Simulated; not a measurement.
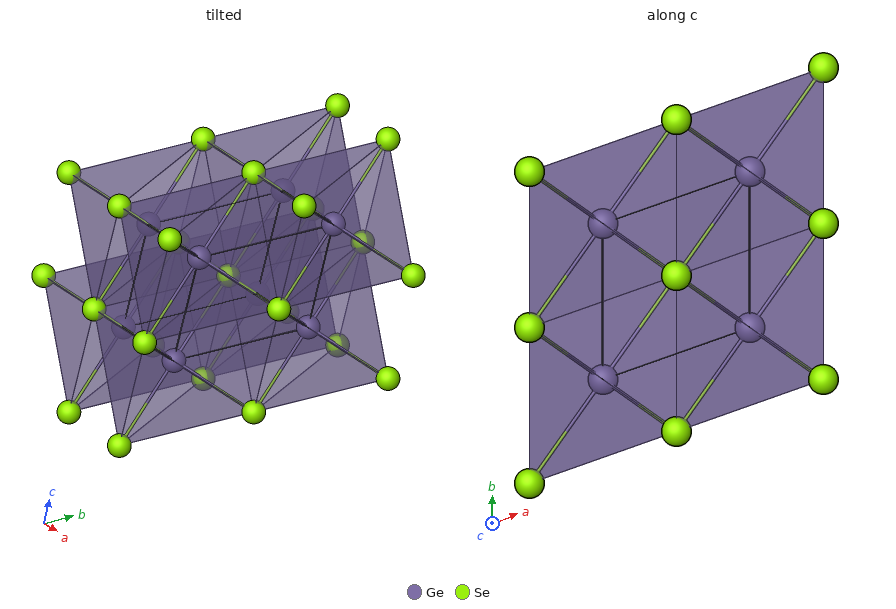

Polyhedral representation of a periodic structure, projected slightly off an axis and along the c axis. Thin lines show the simulation cell, with boundary atoms drawn in all their periodic places. Some neighbours outside the box are added.

Input for the calculation:
```yaml
crystal:
  lattice:
    - [0.0, 2.8106193967, 2.8106193967]
    - [2.8106193967, 0.0, 2.8106193967]
    - [2.8106193967, 2.8106193967, 0.0]
  atoms:
    - { symbol: Ge, position: [0.0, 0.0, 0.0] }
    - { symbol: Se, position: [0.5, 0.5, 0.5] }
basis:
  ecutwfc: 420
kpoints:
  mp_grid: { grid: [12, 12, 12] }
hamiltonian:
  xc: pbe
  dispersion: d3bj
scf:
  occupations: { method: gaussian, width: 0.01 }
output:
  eigenvalues: true
phonons:
  method: dfpt
  eigenvectors: true
```
Run as:
```sh
dft run input.yaml --threads 1 --pin off --max-ram 3072MiB --backend cpu --events-out ev --progress --plain --runs-dir out
```

Computational set-up: DFT PBE+D3(BJ), scalar-relativistic, plane waves, PAW, cutoff 420 eV, Brillouin-zone sampling on a 12×12×12 mesh, Gaussian smearing of 0.01 eV, no spin polarisation.

### Predict the gap.

A semiconductor at this level, with a gap of 0.13 eV on the k-mesh (the true edges may lie between mesh points, so the gap can be somewhat smaller).

The cell started as a structure listed in the Materials Project. Earlier steps of the study may have refined or changed the cell and positions. The program was used for an electronic-structure calculation on it.

Cost: the PBE+D3(BJ) phonon run behind this took 38 s on one thread of Intel Xeon Platinum 8259CL (Skylake/Cascade Lake), with a peak memory of 0.78 GiB. The host was shared, and the program was a development build.
